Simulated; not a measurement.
**Ge: single-point calculation (part 1 of 2)**

Ge (slab, 16 atoms in the cell), computed with DFT PBE+D3(BJ), scalar-relativistic, plane waves, PAW, no spin polarisation.

The structure derives from an entry of the Crystallography Open Database. It belongs to a series of runs on one base structure; here: the slab at its places in the relaxed adsorbed structure. Figures and captions count atoms from 1; the log counts them from 0 in places.

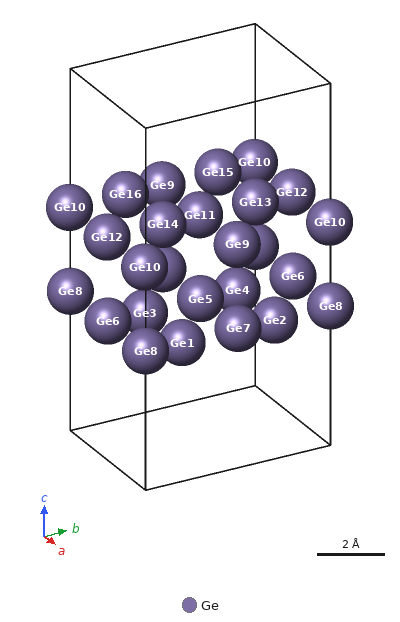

The input geometry (spheres-only view of the cell of the calculation, with the vacuum cut short, seen slightly off an axis; atoms are numbered from 1 in the order of the input). An atom can appear more than once, as a periodic image.

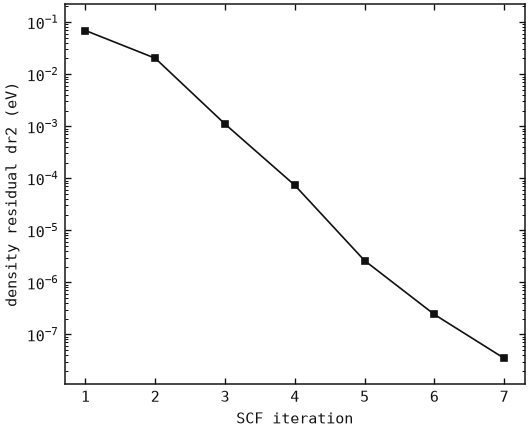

Convergence of the self-consistent field: density residual dr2 against the SCF iteration. The residual falls at every step.

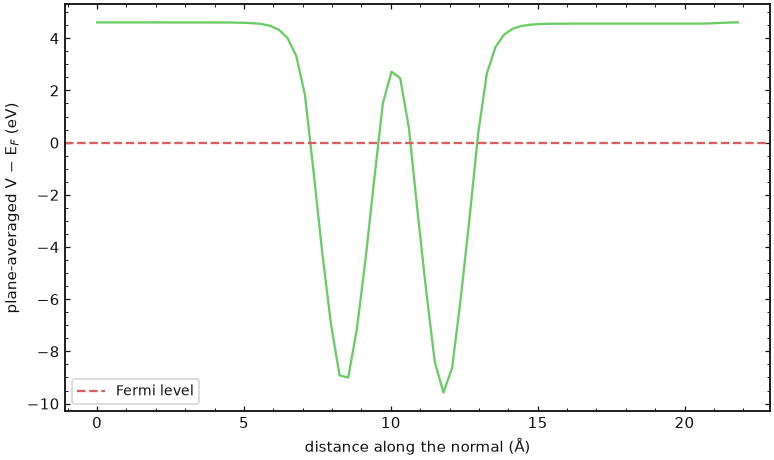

Plane average of the electrostatic potential energy of an electron across the cell, from the Fermi level. The vacuum level lies 4.56 eV above the Fermi level on the upper side and 4.61 eV on the lower.

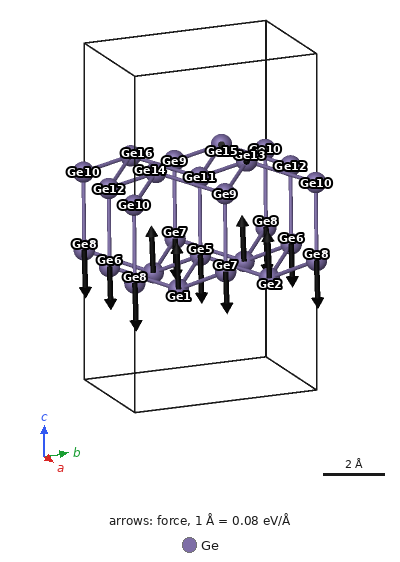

Forces on the atoms as black arrows (ball-and-stick view of the cell of the calculation, with the vacuum cut short, seen slightly off an axis; atoms are numbered from 1 in the order of the input); the smallest are left out. The largest act on Ge1, Ge2, Ge3, Ge5, Ge8 (0.13 eV/Å); Ge4 (0.12 eV/Å); Ge6 (0.12 eV/Å); Ge7 (0.11 eV/Å). The geometry is not a stationary point of this energy.

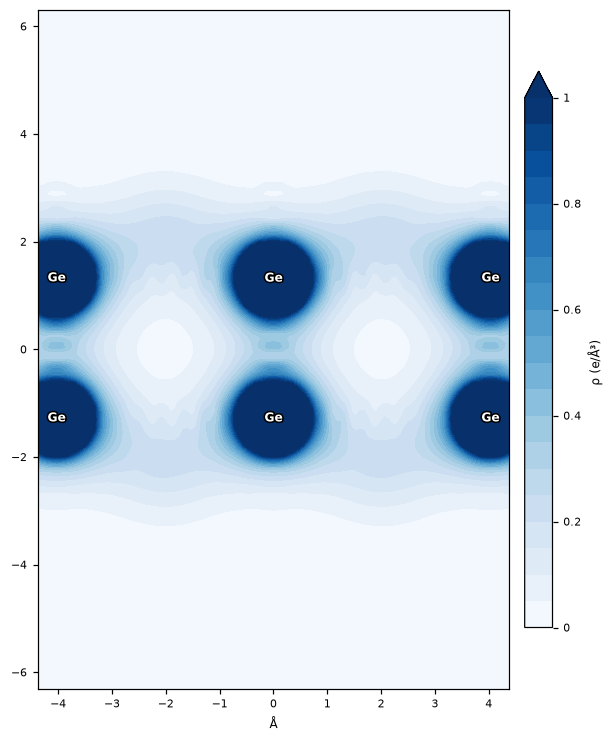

Valence charge density (pseudo) on the (010) plane of the calculation cell, a cut from vacuum to vacuum. The section cuts through Ge sites. Ge–Ge (2.60 Å): ρ at the midpoint is about 0.41 e/Å³, with its minimum of 0.3 e/Å³ about 1.2 Å from Ge. The density dies away to nearly zero in the vacuum. The plotted fields are those of the smooth pseudo-waves, so they aren't physical inside the PAW spheres.

The input and output of the run follow.

**The input**
```yaml
crystal:
  lattice:
    - [8.0601468099, 0.0, 0.0]
    - [-4.0300734049, 6.9802918956, 0.0]
    - [0.0, 0.0, 22.113576445]
  atoms:
    - { symbol: Ge, position: [0.6666666667, 0.3333333333, 0.3617687089] }
    - { symbol: Ge, position: [0.6666666667, 0.8333333333, 0.3617687089] }
    - { symbol: Ge, position: [0.1666666667, 0.3333333333, 0.3617687089] }
    - { symbol: Ge, position: [0.1666666667, 0.8333333333, 0.3617687089] }
    - { symbol: Ge, position: [0.5, 0.5, 0.3989691723] }
    - { symbol: Ge, position: [0.5, 0.0, 0.3989691723] }
    - { symbol: Ge, position: [0.0, 0.5, 0.3989691723] }
    - { symbol: Ge, position: [0.0, 0.0, 0.3989691723] }
    - { symbol: Ge, position: [-0.0017155614, 0.496276214, 0.5166409204] }
    - { symbol: Ge, position: [-0.0018360055, -0.0040575117, 0.5164039525] }
    - { symbol: Ge, position: [0.4981661325, 0.4960346188, 0.5163920279] }
    - { symbol: Ge, position: [0.4979154174, -0.0037435905, 0.5165856218] }
    - { symbol: Ge, position: [0.8312939367, 0.6628845759, 0.5518398792] }
    - { symbol: Ge, position: [0.831558843, 0.1626715163, 0.5516457367] }
    - { symbol: Ge, position: [0.3318847101, 0.6628772011, 0.5517960379] }
    - { symbol: Ge, position: [0.331298317, 0.1631027562, 0.5519043682] }
basis:
  ecutwfc: 420
kpoints:
  mp_grid: { grid: [3, 3, 1] }
hamiltonian:
  xc: pbe
  dispersion: d3bj
scf:
  occupations: { method: gaussian, width: 0.1 }
output:
  forces: true
  eigenvalues: true
  write_density: true
  volumetric_format: npy
efield:
  axis: 3
  dipole_correction: true
  ramp_width: 0.04
```

Launch command:
```bash
dft run input.yaml --threads 4 --pin off --max-ram 10240MiB --backend cpu --events-out ev --progress --plain --runs-dir out
```

**Log**
```
Engine: dft, aarch64-unknown-linux-gnu
Pseudopotentials: kind: paw
Pseudopotential: Ge, paw, valence charge 14, recommended cutoff 420 eV (normal), Ge.paw
Functional definition: PBE
  parameter kappa = 0.804
  parameter beta = 0.06672455060314922
  exchange = pbe_x(kappa = kappa, mu = beta*pi^2/3)
  correlation = pbe_c(beta = beta)
Crystal: 16 atoms, lattice volume = 1244.158 Å³
Basis set: ecut = 420 eV, 24367 PW (Γ), exchange–correlation on 108×108×300 points (8 copies of the dense FFT grid, shifted against one another)
Bands: 135, of which v1, the nominal top of the filled ones, is band 112 counted from 1 (111 counted from 0)
Symmetry: 1 space group operations
Space group: P1 (ITA 1), of the structure as read, at distance tolerance 1.1e-4 Å
k-points: 5 of 9 (time reversal used)
Non-local potential: Ge, projectors of the file, l = 0: 2, l = 1: 2, l = 2: 3, l = 3: 1
PAW form: soft (Blöchl's): semilocal exchange-correlation on the pseudo side does not see the compensation charge
PAW one-centre angular grid: Ge, 590 points (default); XC on 64 Gauss nodes
Initial density: superposition of atomic densities (neutral atoms: chi_scale 0, normalization atom), corrected by the library's trained network
Initial wavefunctions: pseudopotential atomic-orbital guess
Functional: x = pbe(κ = 0.804, μ = 0.2195149727645171), c = pbe(β = 0.06672455060314922)
SCF iter   1: F=—  HF=-68717.106920 eV  |F-HF|=—  |Δ(HF+E_count)|=         —  Δρ=1.73e-3  dr2=6.88e-2  ethr=1.77e-3  p=0.010 e·Å  D=1.51e-3 V/Å  ΔV_dip=-0.03 eV  dr2_dipole=1.33e-4  V_vac-E_F(+/−)=4.58/4.62 eV  ⟨swp⟩=6.8  Hψ=2510  notcnv=0  defer=10
efield: sawtooth ramp at fractional position 0.9368 (placed from the atoms, in the widest stretch of the axis that holds none; the zero of the levels goes with the place), width 0.0400; the density the first Hamiltonian is built on has a dipole p = 0.010 e·Å; the dipole correction subtracts the counter field D = 1.51e-3 V/Å, which shifts the + side's vacuum level by -0.03 eV against the − side's; the planar-averaged density in the ramp window peaks in size at 7.9e-6 e/Å³
preconditioner: auto → LDOS  [insulator: Δε(μ)=0.107 eV  Ē_g=21.800 eV  σ=0.100 eV  W_gap=0.54  n_scr=188 (ndim 8)  ℏωp=15.8 eV  f_vac=0.650  D(μ)=4.81/eV (n_scr^D=4)  ε∞_Penn≈1.5  β→1.0]
SCF iter   2: F=—  HF=-68717.090192 eV  |F-HF|=—  |Δ(HF+E_count)|=   1.67e-2  Δρ=9.50e-4  dr2=2.02e-2  ethr=3.07e-5  p=0.014 e·Å  D=2.06e-3 V/Å  ΔV_dip=-0.05 eV  dr2_dipole=2.44e-7  V_vac-E_F(+/−)=4.53/4.58 eV  ⟨swp⟩=2.0  Hψ=1177  notcnv=0  defer=58
SCF iter   3: F=—  HF=-68717.086575 eV  |F-HF|=—  |Δ(HF+E_count)|=   3.62e-3  Δρ=1.69e-4  dr2=1.10e-3  ethr=9.01e-6  p=0.014 e·Å  D=2.06e-3 V/Å  ΔV_dip=-0.05 eV  dr2_dipole=1.08e-5  V_vac-E_F(+/−)=4.57/4.62 eV  ⟨swp⟩=2.0  Hψ=960  notcnv=0  defer=58
SCF iter   4: F=—  HF=-68717.086427 eV  |F-HF|=—  |Δ(HF+E_count)|=   1.49e-4  Δρ=6.35e-5  dr2=7.34e-5  ethr=4.90e-7  p=0.014 e·Å  D=1.97e-3 V/Å  ΔV_dip=-0.04 eV  dr2_dipole=3.65e-6  V_vac-E_F(+/−)=4.56/4.61 eV  ⟨swp⟩=2.0  Hψ=1160  notcnv=0  defer=58
SCF iter   5: F=—  HF=-68717.086110 eV  |F-HF|=—  |Δ(HF+E_count)|=   3.16e-4  Δρ=1.46e-5  dr2=2.62e-6  ethr=3.28e-8  p=0.014 e·Å  D=2.02e-3 V/Å  ΔV_dip=-0.04 eV  dr2_dipole=2.90e-9  V_vac-E_F(+/−)=4.56/4.61 eV  ⟨swp⟩=2.0  Hψ=1158  notcnv=0  defer=58
SCF iter   6: F=—  HF=-68717.086119 eV  |F-HF|=—  |Δ(HF+E_count)|=   8.40e-6  Δρ=3.85e-6  dr2=2.42e-7  ethr=1.17e-9  p=0.014 e·Å  D=2.02e-3 V/Å  ΔV_dip=-0.04 eV  dr2_dipole=2.21e-8  V_vac-E_F(+/−)=4.56/4.61 eV  ⟨swp⟩=2.8  Hψ=1164  notcnv=0  defer=58
SCF iter   7: F=-68717.086119 eV  HF=-68717.086119 eV  |F-HF|=8.44e-10  |Δ(HF+E_count)|=   6.24e-7  Δρ=1.16e-6  dr2=3.48e-8  ethr=4.46e-11  p=0.014 e·Å  D=2.03e-3 V/Å  ΔV_dip=-0.04 eV  dr2_dipole=5.03e-9  V_vac-E_F(+/−)=4.56/4.61 eV  ⟨swp⟩=12.6  Hψ=2979  notcnv=0
SCF 1 converged in 7 iterations: F = -68717.086119 eV  dr2 = 3.48e-8
  greatest PAW one-centre occupation: 0.998 electrons in one spin orbital (limit 2), on the Ge atom at site 1 (counted from 0), in its partial waves of l = 2
SCF converged after 7 iterations
Free energy (F): -68717.086119 eV
Harris-Foulkes:  -68717.086119 eV  (|F-HF|=8.44e-10)
Internal energy: -68717.067612 eV  (E = F + TS)
E sigma→0 (E₀):  -68717.076866 eV
Entropy (-TS):   -0.018507 eV (-1.157 meV/atom)
Fermi energy:    -0.877579 eV
Dipole field:    D = 0.001992 V/Å  (p = 0.013695 e·Å, saw-weighted, corrected)
Work function:   Φ+ = 4.5621 eV   Φ− = 4.6061 eV
Levels:          The Fermi level and band energies are counted from a zero that moves with the ramp; work functions are not
--- Per-component energies (eV) ---
  E_band       = -4385.513372
  E_kinetic    = 1765.812118
  E_local      = -193846.496186  (includes V_loc(G=0)·N_el)
  E_nonlocal   = 6675.899103
  E_hartree    = 93503.426682
  E_xc         = -1199.880595
  E_vxc        = -1019.938822  (∫ρ·V_xc dr)
  E_paw        = -32296.288917  (= ΣΔE_a)
  E_vpaw       = -4967.659267  (= ΣTr[D̂ρ^β])
  E_aug_tail   = 0.004840  (compensation charges beyond the density's cutoff)
  E_efield     = 0.000014  (sawtooth field / dipole correction)
  E_vefield    = -0.004151  (∫n·V_field dr)
  E_ewald      = 56683.890833
  E_disp       = -3.435505  (pairwise vdW)
  E_smearing   = -0.018507  (= −TS)
  E_closure    = -0.000000  (closes the sum)
  Σ components = -68717.086119   (vs F -68717.086119, Δ=0.00e0)
--- Forces (eV/Å), atoms counted from 1 ---
  atom   1  Ge     0.00066270    -0.00567927     0.12620537
  atom   2  Ge    -0.00022115    -0.00521312     0.12719945
  atom   3  Ge    -0.00057670    -0.00507406     0.12651611
  atom   4  Ge     0.00055516    -0.00583670     0.12446800
  atom   5  Ge    -0.00008198     0.00388986    -0.13042652
  atom   6  Ge    -0.00033291     0.00372077    -0.11722757
  atom   7  Ge    -0.00013032     0.00397450    -0.11359559
  atom   8  Ge     0.00023113     0.00393827    -0.12962640
  atom   9  Ge    -0.00006168     0.00084823    -0.00568326
  atom  10  Ge    -0.00209898     0.00323602     0.00435585
  atom  11  Ge     0.00006739     0.00338140     0.00188835
  atom  12  Ge     0.00199379     0.00272080    -0.00328222
  atom  13  Ge     0.01186626    -0.00417329    -0.00174316
  atom  14  Ge    -0.00750456     0.00622193    -0.00352171
  atom  15  Ge    -0.01374798     0.00328743    -0.00391780
  atom  16  Ge     0.00937987    -0.00924255    -0.00153032
  max |Σ_I F_I| component: 7.86e-5 eV/Å
```

The PBE+D3(BJ) single point behind this (16 atoms in its input) took 19 s of wall time on 4 threads of Arm Neoverse V2, with a peak memory of 3 GiB. The host was shared, and the program was a development build.
